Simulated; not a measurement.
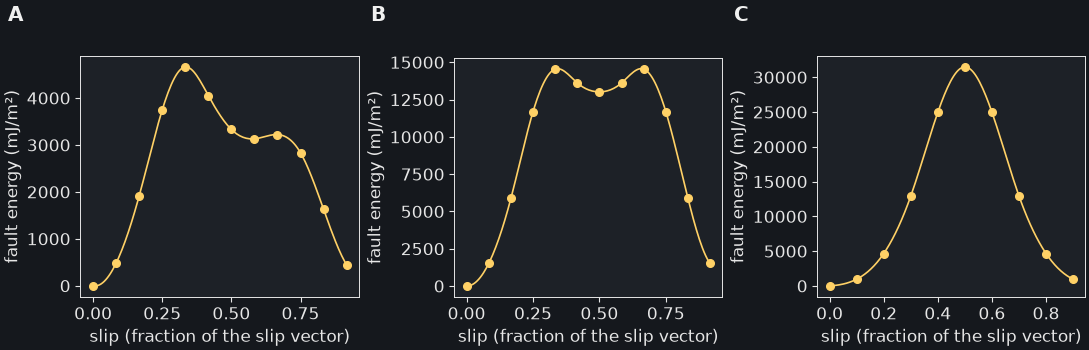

Each panel shows the fault energy against slip for one of these solids: BAs, F-43m (No. 216), 13.7 Å³/atom; C, P6_3/mmc (No. 194), 5.6 Å³/atom; HfO₂, Fm-3m (No. 225), 10.8 Å³/atom.

Computed with an electronic-structure code: rigid slide of a crystal across a plane by tilting cell vector c, one fault a cell, unrelaxed, by plane-wave density functional theory with PAW datasets, free energies less that of the undisturbed cell, pressure positive in compression; scalar-relativistic. Level: r2SCAN, no spin polarisation.

> Which panel belongs to which solid?

A is BAs (fault energy from 0.0 mJ/m² to 4662.3 mJ/m²); B is C (fault energy from 0.0 mJ/m² to 14545.2 mJ/m²); C is HfO₂ (fault energy from 0.0 mJ/m² to 31484.1 mJ/m²).

For BAs, limits of the calculation: gap closes along the scan on a mesh chosen for the insulator; odd k mesh can miss points on the zone edge.

For C, limits of the calculation: gap closes along the scan on a mesh chosen for the insulator.

For HfO₂, limits of the calculation: atoms far too close at some points of the scan; odd k mesh can miss points on the zone edge.

Time and hardware: 25 of the runs behind this (r2SCAN single point; inputs of 6 to 16 atoms) needed 4.5 to 72 s of wall time each (median 26 s), on 2 threads of various AMD EPYC, Arm Neoverse and Intel Xeon processors. The hosts were shared with other jobs. The program was a development build.
